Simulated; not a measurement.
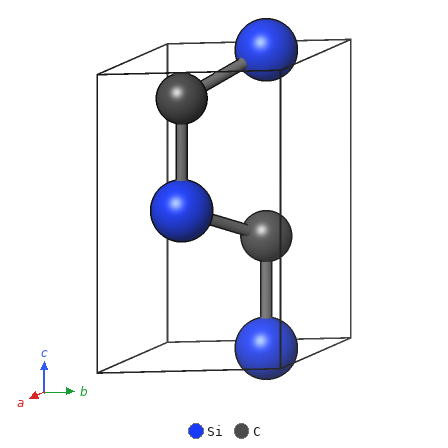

System: SiC, space group P6_3mc (No. 186). The picture shows the conventional cell.

Input of the run:
```
crystal:
  lattice:
    - [2.9525984955, 0.0, 0.0]
    - [-1.4762992477, 2.5570253042, 0.0]
    - [0.0, 0.0, 4.8394101435]
  atoms:
    - { symbol: Si, position: [0.3333333333, 0.6666666667, 0.0045879413] }
    - { symbol: Si, position: [0.6666666667, 0.3333333333, 0.5045879413] }
    - { symbol: C, position: [0.3333333333, 0.6666666667, 0.3804120587] }
    - { symbol: C, position: [0.6666666667, 0.3333333333, 0.8804120587] }
basis:
  ecutwfc: 420
kpoints:
  mp_grid: { grid: [12, 12, 6] }
hamiltonian:
  xc: pbesol
scf:
  occupations: { method: fixed }
output:
  eigenvalues: true
phonons:
  method: dfpt
  dielectric: true
  rigid_motions: translations
  eigenvectors: true
```

Command:
```bash
dft run input.yaml --threads 1 --pin off --max-ram 3072MiB --backend cpu --events-out ev --progress --plain --runs-dir out
```

How it was computed, with an electronic-structure code: optical phonons of an insulator on the approach to the zone centre along x, y and z with the field of polar modes, imaginary frequencies are negative; plane waves with PAW datasets. Level: PBEsol, no spin polarisation.

wave cutoff 420 eV; k mesh 12×12×6; occupations fixed; pressure 35 GPa.

Describe the result: the polar optical modes, transverse and longitudinal, for each direction of approach to the zone centre.

Along x the polar lines lie at 875.4, 908.7, 1090.7 cm⁻¹; along y the polar lines lie at 875.4, 908.7, 1090.7 cm⁻¹; along z the polar lines lie at 908.7, 1080.5 cm⁻¹ (lines above 2 % of the strongest).

```
at  frequency (cm⁻¹)  degeneracy  dipole strength ((D/Å)²/amu)
 x             244.2           2                             0
 x             653.3           1                             0
 x             875.4           1                            49
 x             889.5           2                             0
 x             908.7           1                            42
 x             955.0           1                             0
 x            1090.7           1                            42
 y             244.2           2                             0
 y             653.3           1                             0
 y             875.4           1                            49
 y             889.5           2                             0
 y             908.7           1                            42
 y             955.0           1                             0
 y            1090.7           1                            42
 z             244.2           2                             0
 z             653.3           1                             0
 z             889.5           2                             0
 z             908.7           2                          84.1
 z             955.0           1                             0
 z            1080.5           1                            49
```

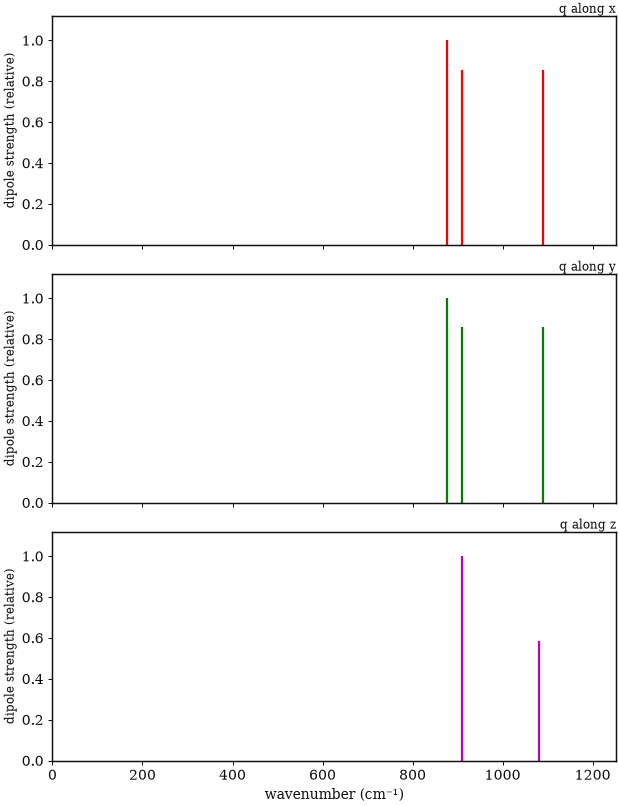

Each panel is scaled to its strongest line.

The PBEsol phonon run behind this took 66 s on one thread of Intel Xeon 6975P-C (Granite Rapids), with a peak memory of 0.79 GiB. The host was shared, and the program was a development build.
